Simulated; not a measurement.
## Geometry relaxation, with input and output: Ta

System: Ta (Im-3m, 1 atom in the cell).
Method: DFT r2SCAN, scalar-relativistic, plane waves, PAW, no spin polarisation.

The structure derives from a Materials Project entry.

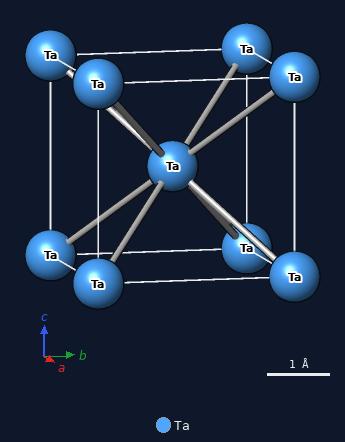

The input geometry (ball-and-stick view of the cell 2 times as large as that of the calculation, set on its symmetry axes, seen slightly off an axis). Near neighbours in the crystal (not all of them lie inside the picture): Ta has 8 Ta at 2.87 Å.

### Summary

- outcome: converged
- space group (tolerance 0.01 Å): Im-3m (229)
- electrons treated: 13
- free energy: −9944.3221 eV
- Fermi energy: 18.446 eV
- gap on the k-point mesh: none (metallic)
- pressure: −0.02 GPa
- final volume: 18.04 Å³
- largest force (length of the vector) at the end: under 0.001 eV/Å
- final cell: a = 2.862 Å, b = 2.862 Å, c = 2.862 Å, α = 109.47°, β = 109.47°, γ = 109.47°
- hardware: 1 thread of Arm Neoverse V1, 24 GiB of memory available, shared host
- wall time: 24 s
- peak memory: 0.39 GiB

Spin–orbit coupling is left out, which matters for Ta.

### Input
```yaml
crystal:
  lattice:
    - [-1.6549278069, 1.6549278069, 1.6549278069]
    - [1.6549278069, -1.6549278069, 1.6549278069]
    - [1.6549278069, 1.6549278069, -1.6549278069]
  atoms:
    - { symbol: Ta, position: [0.0, 0.0, 0.0] }
basis:
  ecutwfc: 500
kpoints:
  mp_grid: { grid: [18, 18, 18] }
hamiltonian:
  xc: r2scan
scf:
  occupations: { method: gaussian, width: 0.1 }
output:
  forces: true
  stress: true
  eigenvalues: true
  write_density: true
  write_potential: true
  elf: true
  volumetric_format: npy
relax:
  adjacent_minimum: "off"
  f_tol: 0.005
  max_steps: 80
  cell: { stress_tol: 0.05 }
```

Command:
```bash
dft run input.yaml --threads 1 --pin off --max-ram 2560MiB --backend cpu --events-out ev --progress --plain --runs-dir out
```

### What the program printed
```
Engine: dft, aarch64-unknown-linux-gnu
Pseudopotentials: kind: paw
Pseudopotential: Ta, paw, valence charge 13, recommended cutoff 500 eV (meta_gga), Ta.paw
Functional definition: r2SCAN
  parameter k0 = 0.174
  parameter k1 = 0.065
  parameter a1 = 4.9479
  exchange = r2scan_x(k0 = k0, k1 = k1, a1 = a1)
  correlation = r2scan_c
Crystal: 1 atoms, lattice volume = 18.130 Å³
Basis set: ecut = 500 eV, 459 PW (Γ), exchange–correlation on 96×96×96 points (64 copies of the dense FFT grid, shifted against one another)
Bands: 11, of which v1, the nominal top of the filled ones, is band 7 counted from 1 (6 counted from 0)
Symmetry: 48 space group operations
Space group: Im-3m (ITA 229), of the structure as read, at distance tolerance 2.6e-5 Å
k-points: 195 of 5832
Non-local potential: Ta, projectors of the file, l = 0: 3, l = 1: 2, l = 2: 2, l = 3: 1
PAW form: soft (Blöchl's): semilocal exchange-correlation on the pseudo side does not see the compensation charge
PAW frozen core: Ta, regenerated for the run's functional (the file was generated under x = pbe(κ = 0.804, μ = 0.2195149727645171), c = pbe(β = 0.06672455060314922))
PAW one-centre angular grid: Ta, 590 points (default); XC on 160 Gauss nodes
Initial density: superposition of atomic densities (neutral atoms: chi_scale 0, normalization atom), corrected by the library's trained network
Initial wavefunctions: pseudopotential atomic-orbital guess
Functional: x = r2scan, c = r2scan; τ floored in thin density (d = 2e-4 eV/Å³)
SCF iter   1: F=—  HF=-9944.304244 eV  |F-HF|=—  |Δ(HF+E_count)|=         —  Δρ=6.07e-3  dr2=1.67e-3  dr2_τ=1.50e-2  ethr=1.77e-3  ⟨swp⟩=5.5  Hψ=12811  notcnv=0
preconditioner: auto → none  [metal: Δε(μ)=0.019 eV  Ē_g=8.702 eV  σ=0.100 eV  W_gap=0.11  n_scr=0 (ndim 8)  ℏωp=19.5 eV  f_vac=0.000  D(μ)=1.11/eV (n_scr^D=12)]
SCF iter   2: F=—  HF=-9944.321092 eV  |F-HF|=—  |Δ(HF+E_count)|=   1.68e-2  Δρ=3.52e-3  dr2=6.62e-4  dr2_τ=2.33e-4  ethr=1.28e-5  ⟨swp⟩=2.0  Hψ=4973  notcnv=0  defer=15
SCF iter   3: F=—  HF=-9944.321874 eV  |F-HF|=—  |Δ(HF+E_count)|=   7.82e-4  Δρ=3.56e-4  dr2=1.94e-5  dr2_τ=1.33e-5  ethr=5.09e-6  ⟨swp⟩=2.0  Hψ=3025  notcnv=0  defer=15
SCF iter   4: F=—  HF=-9944.321872 eV  |F-HF|=—  |Δ(HF+E_count)|=   2.77e-6  Δρ=1.53e-4  dr2=1.79e-6  dr2_τ=1.01e-6  ethr=1.49e-7  ⟨swp⟩=2.5  Hψ=3221  notcnv=0  defer=15
SCF iter   5: F=—  HF=-9944.321872 eV  |F-HF|=—  |Δ(HF+E_count)|=   7.94e-7  Δρ=8.89e-5  dr2=5.80e-7  dr2_τ=2.45e-7  ethr=1.38e-8  ⟨swp⟩=1.0  Hψ=2083  notcnv=0  defer=15
SCF iter   6: F=-9944.321873 eV  HF=-9944.321873 eV  |F-HF|=5.33e-9  |Δ(HF+E_count)|=   2.49e-7  Δρ=1.13e-5  dr2=1.08e-8  dr2_τ=6.54e-9  ethr=7.69e-10  ⟨swp⟩=7.4  Hψ=12548  notcnv=0
SCF 1 converged in 6 iterations: F = -9944.321873 eV  dr2 = 1.08e-8
  greatest PAW one-centre occupation: 0.998 electrons in one spin orbital (limit 2), on the Ta atom at site 0 (counted from 0), in its partial waves of l = 0
relax step   1: F+E_penalty+E_count = -9944.32187269 eV  Δ(F+E_penalty+E_count) = +0.000e0 eV  max|allowed force component| = 0.000e0 eV/Å  Δτ_max = 0.0000 Å  P = -0.963 GPa  Ω = 18.130 Å³  (6 SCF iters, dr2 threshold 1.00e-7 eV, accepted)
Crystal: 1 atoms, lattice volume = 17.787 Å³
Basis set: ecut = 500 eV, 429 PW (Γ), exchange–correlation on 96×96×96 points (64 copies of the dense FFT grid, shifted against one another)
Initial density: handed on by an earlier stage of this run
Initial wavefunctions: those handed on with the density
iter 1 solved again at ethr=1.51e-6 eV; its pass at ethr=3.10e-3 eV (dr2=1.96e-4 eV) is discarded
SCF iter   1: F=—  HF=-9944.313731 eV  |F-HF|=—  |Δ(HF+E_count)|=         —  Δρ=9.73e-4  dr2=1.51e-4  dr2_τ=4.28e-3  ethr=1.51e-6  ⟨swp⟩=2.3  Hψ=15295  notcnv=0
preconditioner: auto → none  [metal: Δε(μ)=0.033 eV  Ē_g=8.860 eV  σ=0.100 eV  W_gap=0.18  n_scr=0 (ndim 8)  ℏωp=19.7 eV  f_vac=0.000  D(μ)=1.08/eV (n_scr^D=12)]
SCF iter   2: F=—  HF=-9944.319885 eV  |F-HF|=—  |Δ(HF+E_count)|=   6.15e-3  Δρ=3.30e-4  dr2=6.04e-6  dr2_τ=5.76e-6  ethr=1.16e-6  ⟨swp⟩=2.1  Hψ=3431  notcnv=0
SCF iter   3: F=—  HF=-9944.319910 eV  |F-HF|=—  |Δ(HF+E_count)|=   2.54e-5  Δρ=1.88e-4  dr2=1.92e-6  dr2_τ=5.76e-7  ethr=4.65e-8  ⟨swp⟩=2.3  Hψ=3136  notcnv=0
SCF iter   4: F=-9944.319917 eV  HF=-9944.319917 eV  |F-HF|=3.97e-9  |Δ(HF+E_count)|=   6.39e-6  Δρ=5.17e-6  dr2=2.30e-9  dr2_τ=3.90e-9  ethr=7.69e-10  ⟨swp⟩=8.0  Hψ=15197  notcnv=0
SCF 2 converged in 4 iterations: F = -9944.319917 eV  dr2 = 2.30e-9
relax step   2: F+E_penalty+E_count = -9944.31991668 eV  Δ(F+E_penalty+E_count) = +1.956e-3 eV  max|allowed force component| = 0.000e0 eV/Å  Δτ_max = 0.0000 Å  P = +2.972 GPa  Ω = 17.787 Å³  energy of the carried Pulay correction = +1.318e-4 eV  (4 SCF iters, dr2 threshold 1.00e-7 eV, rejected (line search))
Crystal: 1 atoms, lattice volume = 18.045 Å³
iter 1 solved again at ethr=8.78e-7 eV; its pass at ethr=3.10e-3 eV (dr2=1.14e-4 eV) is discarded
SCF iter   1: F=—  HF=-9944.318505 eV  |F-HF|=—  |Δ(HF+E_count)|=         —  Δρ=7.45e-4  dr2=8.89e-5  dr2_τ=2.47e-3  ethr=8.78e-7  ⟨swp⟩=2.4  Hψ=15325  notcnv=0
preconditioner: auto → none  [metal: Δε(μ)=0.049 eV  Ē_g=8.737 eV  σ=0.100 eV  W_gap=0.26  n_scr=0 (ndim 8)  ℏωp=19.5 eV  f_vac=0.000  D(μ)=1.11/eV (n_scr^D=12)]
SCF iter   2: F=—  HF=-9944.322150 eV  |F-HF|=—  |Δ(HF+E_count)|=   3.64e-3  Δρ=2.50e-4  dr2=3.55e-6  dr2_τ=2.87e-6  ethr=6.84e-7  ⟨swp⟩=2.0  Hψ=3425  notcnv=0
SCF iter   3: F=—  HF=-9944.322164 eV  |F-HF|=—  |Δ(HF+E_count)|=   1.36e-5  Δρ=1.40e-4  dr2=1.09e-6  dr2_τ=3.27e-7  ethr=2.73e-8  ⟨swp⟩=3.0  Hψ=3456  notcnv=0
SCF iter   4: F=—  HF=-9944.322167 eV  |F-HF|=—  |Δ(HF+E_count)|=   3.70e-6  Δρ=6.69e-6  dr2=3.76e-9  dr2_τ=5.92e-9  ethr=8.38e-9  ⟨swp⟩=2.0  Hψ=3201  notcnv=0
SCF iter   5: F=—  HF=-9944.322167 eV  |F-HF|=—  |Δ(HF+E_count)|=   1.99e-9  Δρ=2.29e-6  dr2=6.27e-10  dr2_τ=1.72e-11  ethr=2.89e-11  ⟨swp⟩=2.6  Hψ=3464  notcnv=0
SCF iter   6: F=—  HF=-9944.322167 eV  |F-HF|=—  |Δ(HF+E_count)|=  2.46e-10  Δρ=6.58e-7  dr2=3.89e-11  dr2_τ=5.56e-12  ethr=4.83e-12  ⟨swp⟩=2.5  Hψ=3229  notcnv=0
SCF iter   7: F=-9944.322167 eV  HF=-9944.322167 eV  |F-HF|=1.09e-11  |Δ(HF+E_count)|=  5.46e-11  Δρ=2.41e-7  dr2=5.56e-12  dr2_τ=8.74e-13  ethr=1.00e-12  ⟨swp⟩=5.6  Hψ=7784  notcnv=0
SCF 3 converged in 7 iterations: F = -9944.322167 eV  dr2 = 5.56e-12
relax step   3: F+E_penalty+E_count = -9944.32216730 eV  Δ(F+E_penalty+E_count) = -2.946e-4 eV  max|allowed force component| = 0.000e0 eV/Å  Δτ_max = 0.0000 Å  P = -0.019 GPa  Ω = 18.045 Å³  energy of the carried Pulay correction = +3.249e-5 eV  (7 SCF iters, accepted)
Initial wavefunctions: pseudopotential atomic-orbital guess (no wavefunctions were taken with the density)
iter 1 solved again at ethr=2.18e-8 eV; its pass at ethr=3.10e-3 eV (dr2=2.83e-6 eV) is discarded
SCF iter   1: F=—  HF=-9944.322135 eV  |F-HF|=—  |Δ(HF+E_count)|=         —  Δρ=1.18e-5  dr2=2.74e-9  dr2_τ=2.92e-8  ethr=2.18e-8  ⟨swp⟩=3.4  Hψ=19143  notcnv=0
preconditioner: auto → none  [metal: Δε(μ)=0.036 eV  Ē_g=8.742 eV  σ=0.100 eV  W_gap=0.20  n_scr=0 (ndim 8)  ℏωp=19.5 eV  f_vac=0.000  D(μ)=1.11/eV (n_scr^D=12)]
SCF iter   2: F=—  HF=-9944.322135 eV  |F-HF|=—  |Δ(HF+E_count)|=   9.58e-8  Δρ=5.84e-6  dr2=6.58e-10  dr2_τ=9.29e-10  ethr=2.11e-11  ⟨swp⟩=2.5  Hψ=3463  notcnv=0
SCF iter   3: F=-9944.322135 eV  HF=-9944.322135 eV  |F-HF|=3.64e-12  |Δ(HF+E_count)|=  8.46e-10  Δρ=2.47e-7  dr2=3.25e-12  dr2_τ=1.01e-12  ethr=1.00e-12  ⟨swp⟩=4.4  Hψ=10505  notcnv=0
SCF 4 converged in 3 iterations: F = -9944.322135 eV  dr2 = 3.25e-12
relax step   4: F+E_penalty+E_count = -9944.32213465 eV  Δ(F+E_penalty+E_count) = +3.264e-5 eV  max|allowed force component| = 0.000e0 eV/Å  Δτ_max = 0.0000 Å  P = -0.020 GPa  Ω = 18.045 Å³  stress off target by 1.96e-2 GPa  SCF on the basis re-selected at this cell (its energy is not comparable with the rows above)  (3 SCF iters)
```

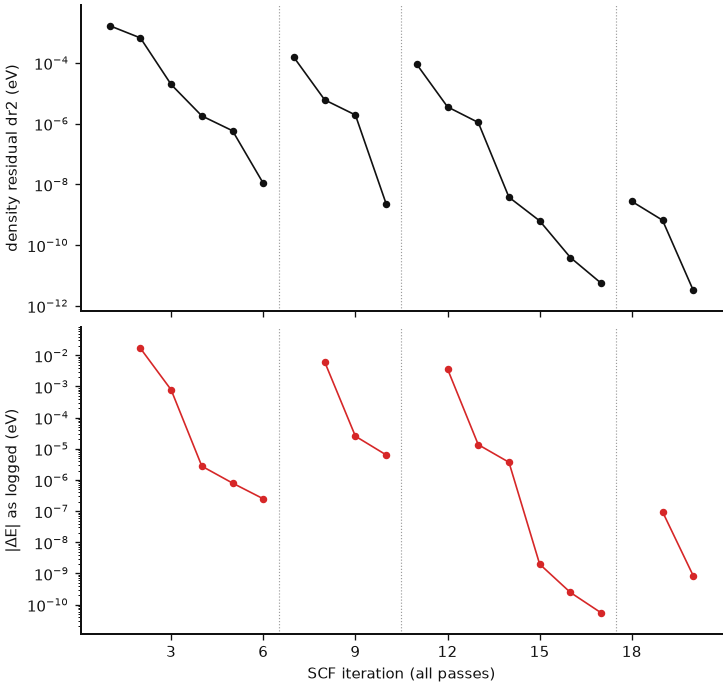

Convergence of the self-consistent field: density residual dr2 and size of the energy change against the SCF iteration. The dotted lines part the SCF passes of the relaxation: geometry steps, rejected trials and re-solves on a re-selected basis. The passes take 6, 4, 7 and 3 iterations.

```
basis re-selected at this cell: Δ(F+E_penalty+E_count) = +3.264e-5 eV, ΔP = -0.001 GPa vs the last step (what re-selecting the basis moved, of the pressure what is left beyond the Pulay correction that the steps carried, after the strain that the cell walked since its last selection, with what the two solves' SCF thresholds leave and, on support functions, any second-order correction that the steps lacked; it is no measure of the basis error at this ecutwfc). This SCF's stress stands 1.96e-2 GPa from its target on what of the cell is left free (relax.cell.stress_tol is 5.00e-2 GPa) and its largest allowed force component is 0.00e0 eV/Å (relax.f_tol is 5.00e-3 eV/Å): within both
SCF converged after 3 iterations
Free energy (F): -9944.322135 eV
Harris-Foulkes:  -9944.322135 eV  (|F-HF|=3.64e-12)
Internal energy: -9944.316600 eV  (E = F + TS)
E sigma→0 (E₀):  -9944.319367 eV
Entropy (-TS):   -0.005535 eV (-5.535 meV/atom)
Fermi energy:    18.446106 eV
--- Per-component energies (eV) ---
  E_band       = -116.981080
  E_kinetic    = 366.936681
  E_local      = -548.669977  (includes V_loc(G=0)·N_el)
  E_nonlocal   = 14.996850
  E_hartree    = 190.540074
  E_xc         = -204.402965
  E_vxc        = -222.056656  (∫ρ·V_xc dr)
  E_paw        = -8423.003583  (= ΣΔE_a)
  E_vpaw       = -120.489510  (= ΣTr[D̂ρ^β])
  E_aug_tail   = 0.000085  (compensation charges beyond the density's cutoff)
  E_vtau       = 11.221334  (kinetic-family band-sum trace: ∫τ·v_τ [+ j·A + Jᵃ·Aᵃ] dr)
  E_ewald      = -1339.957487
  E_core_change = -0.756280  (= ΣΔE_core)
  E_smearing   = -0.005535  (= −TS)
  E_closure    = 0.000000  (closes the sum)
  Σ components = -9944.322135   (vs F -9944.322135, Δ=0.00e0)
--- Forces (eV/Å), atoms counted from 1 ---
  atom   1  Ta     0.00000000    -0.00000000     0.00000000
  max |Σ_I F_I| component: 3.29e-32 eV/Å
--- Stress (GPa, compression-positive) ---
       -0.019648      -0.000000       0.000000
        0.000000      -0.019648       0.000000
        0.000000       0.000000      -0.019648
  P = ⅓ Tr σ = -0.0196 GPa (-0.196 kbar)
--- Band table (eV; the first three rows and the last of 195) ---
  k-point 0: bands = ["-50.4601", "-15.7273", "-15.7273", "-15.7273", "10.1578", "19.2870", "19.2870", "19.2870", "22.7671", "22.7671", "33.7184"]
  k-point 1: bands = ["-50.4563", "-15.7675", "-15.7395", "-15.7275", "10.3011", "19.1912", "19.2582", "19.4266", "22.6073", "22.7657", "33.8483"]
  k-point 2: bands = ["-50.4454", "-15.8821", "-15.7747", "-15.7281", "10.7164", "18.9278", "19.1389", "19.8410", "22.2732", "22.7701", "34.1758"]
  k-point 194: bands = ["-50.2413", "-16.5775", "-16.5775", "-16.5775", "14.5139", "14.5139", "25.5429", "25.5429", "25.5429", "27.3967", "27.3967"]
--- Relaxed structure (3 steps of the walk, 2 accepted, 1 SCFs on fresh bases) ---
  F+E_penalty+E_count = -9944.32213465 eV   max|allowed force component| = 0.000e0 eV/Å   (the final SCF, on the basis selected at the relaxed cell)
  cell:  # Å, volume = 18.0448 Å³
    - [-1.6523323631448994, 1.6523323631448994, 1.6523323631448994]
    - [1.6523323631448994, -1.6523323631448994, 1.6523323631448994]
    - [1.6523323631448994, 1.6523323631448994, -1.6523323631448994]
  atoms:
    - { symbol: Ta, position: [0.0, 0.0, 0.0] }
```

### Trajectory as extended XYZ (Å, eV, eV/Å), 4 frames, from step=1 to step=4
```
1
Lattice="-1.6549 1.6549 1.6549 1.6549 -1.6549 1.6549 1.6549 1.6549 -1.6549" Properties=species:S:1:pos:R:3:forces:R:3 step=1 energy=-9944.32187 pressure_GPa=-0.96
Ta    0.0000    0.0000    0.0000    0.0000   0.0000   0.0000
1
Lattice="-1.6444 1.6444 1.6444 1.6444 -1.6444 1.6444 1.6444 1.6444 -1.6444" Properties=species:S:1:pos:R:3:forces:R:3 step=2 energy=-9944.31992 pressure_GPa=2.97 accepted=F
Ta    0.0000    0.0000    0.0000    0.0000   0.0000   0.0000
1
Lattice="-1.6523 1.6523 1.6523 1.6523 -1.6523 1.6523 1.6523 1.6523 -1.6523" Properties=species:S:1:pos:R:3:forces:R:3 step=3 energy=-9944.32217 pressure_GPa=-0.02
Ta    0.0000    0.0000    0.0000    0.0000   0.0000   0.0000
1
Lattice="-1.6523 1.6523 1.6523 1.6523 -1.6523 1.6523 1.6523 1.6523 -1.6523" Properties=species:S:1:pos:R:3:forces:R:3 step=4 energy=-9944.32214 pressure_GPa=-0.02
Ta    0.0000    0.0000    0.0000    0.0000   0.0000   0.0000
```

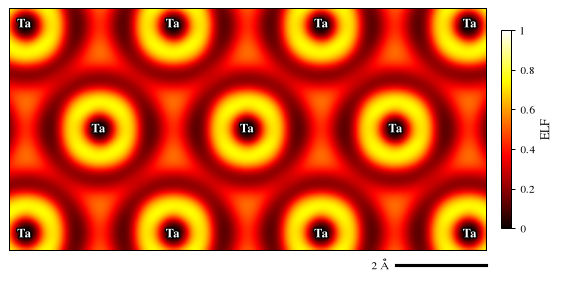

Electron localisation function on the (11̄0) plane of the conventional cell. Ta–Ta (2.86 Å): the ELF is about 0.30 at the midpoint; no shared electron pair. The ELF has a maximum of about 0.50 in the space between the atoms. The strong features right at Ta lie inside the PAW spheres (semicore, d or f shells) and say nothing about bonding. The fields are those of the smooth PAW valence density.

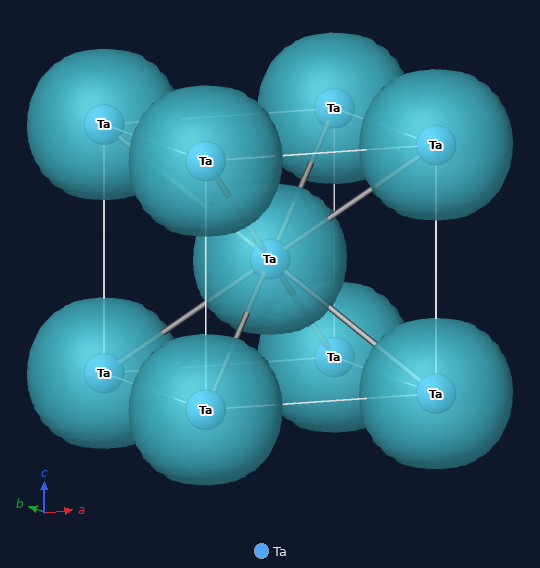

Isosurface of the valence pseudo-density at 0.6 e/Å³ (cyan), seen slightly off an axis. Sticks mark near contacts. The outline is the cell set on symmetry axes. At this value the density breaks into separate islands; it holds about 70 % of the electrons treated as valence (semicore included). It is pinched off along the Ta–Ta (2.86 Å) contacts. On the grid the lowest density along these lines, outside the cores, is 0.3 e/Å³ (Ta–Ta, 2.86 Å).

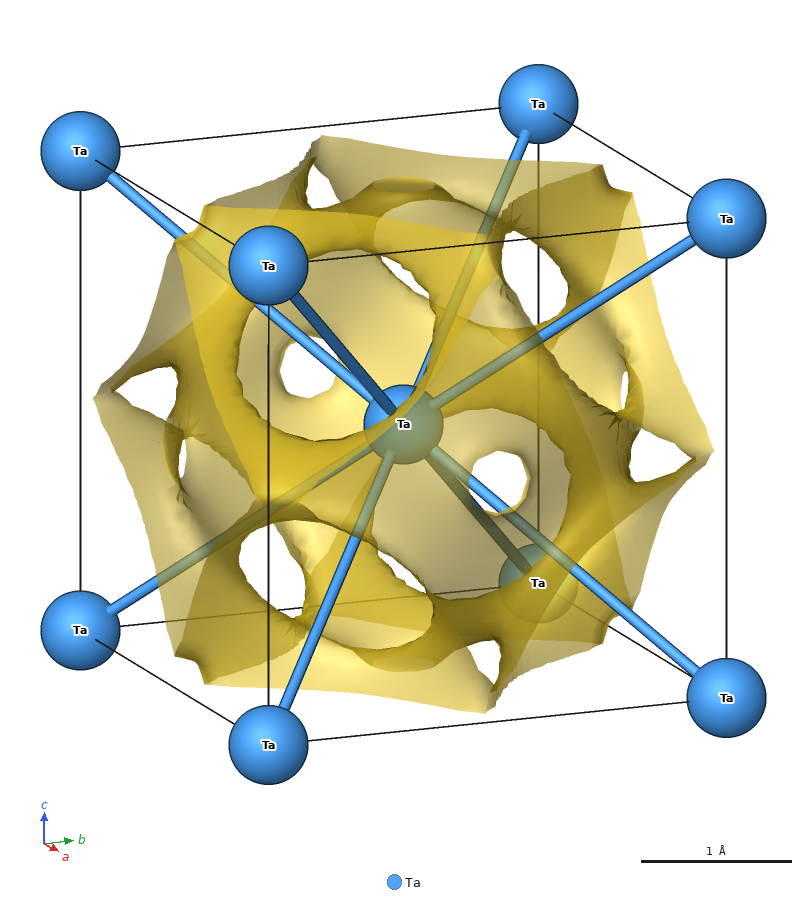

Isosurface of the electron localisation function at 0.45 (yellow), seen slightly off an axis. Core shells and regions of very low density are left out. Sticks mark near contacts. The outline is the cell set on symmetry axes. Values along some short contacts: Ta–Ta (2.86 Å): the ELF is about 0.30 at the midpoint; no shared electron pair.
